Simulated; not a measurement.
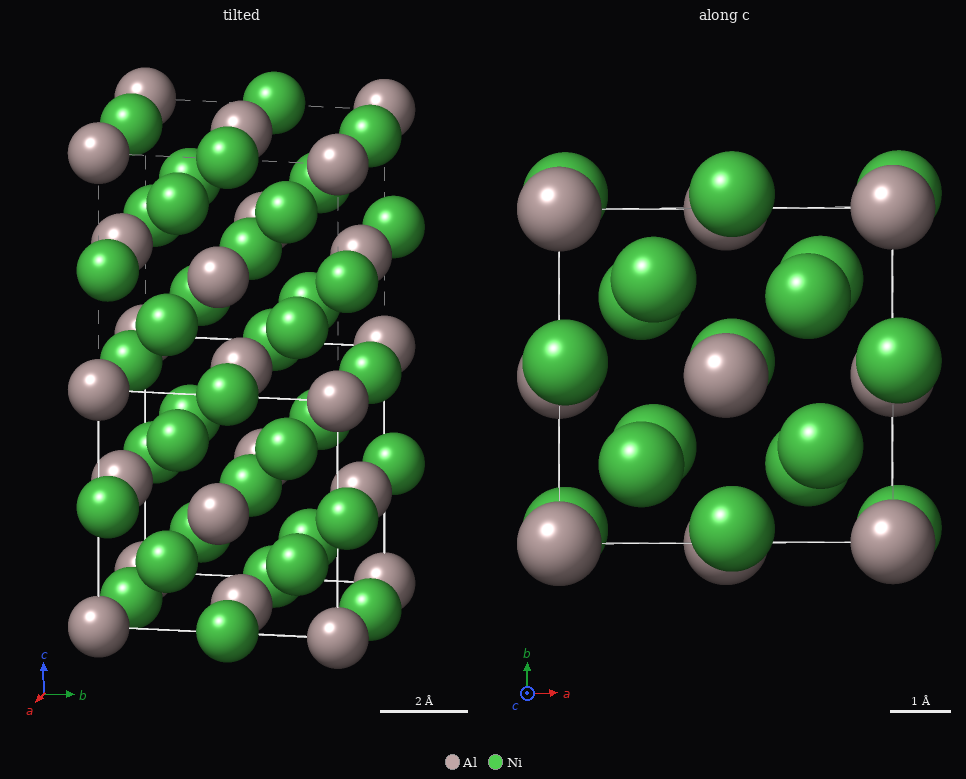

A spheres-only rendering, viewed slightly off an axis and along the c axis. The drawn cell (a repeat of the simulation cell) (solid box) is repeated to 1×1×2 cells. Cell: a = 5.605 Å, b = 5.621 Å, c = 5.607 Å, α = 90.08°, β = 89.96°, γ = 89.67°.

The material is AlNi₃. Apart from translations it has no symmetry (space group P1). It is a distorted form of a face-centred cubic structure, space group Fm-3m (No. 225) within 0.60 Å: D0₃ (BiF₃ or Fe₃Al type). The cell has 16 atoms, namely 4 Al, 12 Ni.

Provenance: a structure listed in the Materials Project. The cell was then strained or its atoms displaced on purpose. It was run through an electronic-structure code as a DFT input.

At this level of theory the run's own cell isn't at rest (compressed, at 9 GPa and force components up to 3.2 eV/Å), so its distances can differ from those at equilibrium, the more so the softer the solid.

Run time: the r2SCAN single point behind this (4 atoms in its input) needed 11 s on one thread of Intel Xeon at 2.5 GHz (Skylake/Cascade Lake), with a peak memory of 0.43 GiB. The host was shared with other jobs. The program was a development build.
